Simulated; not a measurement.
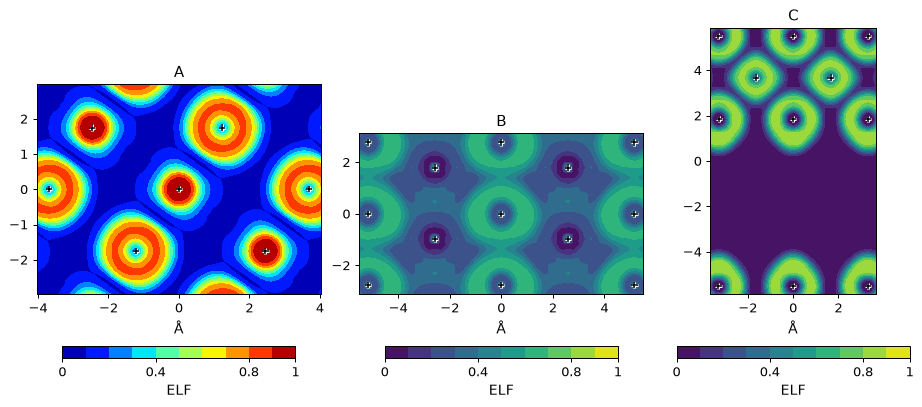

The electron localisation function of 3 systems, each on a plane through atoms (crosses mark nuclei in the plane).

The calculation used an electronic-structure code, Kohn-Sham DFT of a periodic cell, LDA, built-in PAW.

System 1: CoO, the (110) plane of the conventional cell. Space group R-3m; a cell that goes back to a database of computed crystals (as listed there, or changed since), not necessarily the ambient phase; computed pressure about −20 GPa in this cell; spin-polarised.

```
CELL_PARAMETERS angstrom
3.03088 0.00000 0.00000
-1.51544 2.62482 0.00000
0.00000 0.00000 7.36826
ATOMIC_POSITIONS crystal
Co 0.00000 0.00000 0.00000
Co 0.66667 0.33333 0.33333
Co 0.33333 0.66667 0.66667
O 0.33333 0.66667 0.16667
O 0.00000 0.00000 0.50000
O 0.66667 0.33333 0.83333
```

System 2: GaAs, the (100) plane of the conventional cell. Space group Pmm2; a cell that goes back to a database of computed crystals (as listed there, or changed since), not necessarily the ambient phase.

```cif
data_structure
_symmetry_space_group_name_H-M 'P 1'
_symmetry_Int_Tables_number 1
_cell_length_a 2.6205
_cell_length_b 5.1619
_cell_length_c 2.7645
_cell_angle_alpha 90.000
_cell_angle_beta 90.000
_cell_angle_gamma 90.000
_cell_volume 37.39
loop_
_atom_site_label
_atom_site_type_symbol
_atom_site_fract_x
_atom_site_fract_y
_atom_site_fract_z
_atom_site_occupancy
As1 As 0.00000 0.00000 0.00061 1
Ga1 Ga 0.00000 0.50000 0.64939 1
```

System 3: La2O3, the (110) plane of the conventional cell. Space group P321; a cell that goes back to a database of computed crystals (as listed there, or changed since), not necessarily the ambient phase; computed pressure about −5 GPa in this cell.

Question: Match each panel to its system.

Answer: Panel A is system 1, CoO: the plane holds Co and O. Co–O (2.14 Å): the ELF peaks at about 0.80 in the valence shell of O, 0.6 Å from its nucleus, and is about 0.15 at the midpoint; no shared electron pair shows on this line. Panel B is system 2, GaAs: the plane holds As and Ga. Ga–As (2.76 Å): the ELF is about 0.50 at the midpoint. Panel C is system 3, La2O3: the plane holds La and O. La–O (2.47 Å): the ELF is about 0.25 at the midpoint (a largely ionic contact).

Wall time of the runs: LDA single point (2 runs, 2 atoms), 2.6 to 5.4 s each on 2 threads of Intel Xeon Platinum 8488C (Sapphire Rapids); LDA band structure (5 atoms), 30 s on one thread of Intel Xeon at 2.3 GHz. Launch command of the longest: `dft run input.yaml --threads 1 --pin off --max-ram 3584MiB --backend cpu --events-out ev --progress --plain --runs-dir out`. This isn't a like-for-like benchmark. The hosts were shared with other jobs. The program was a development build.
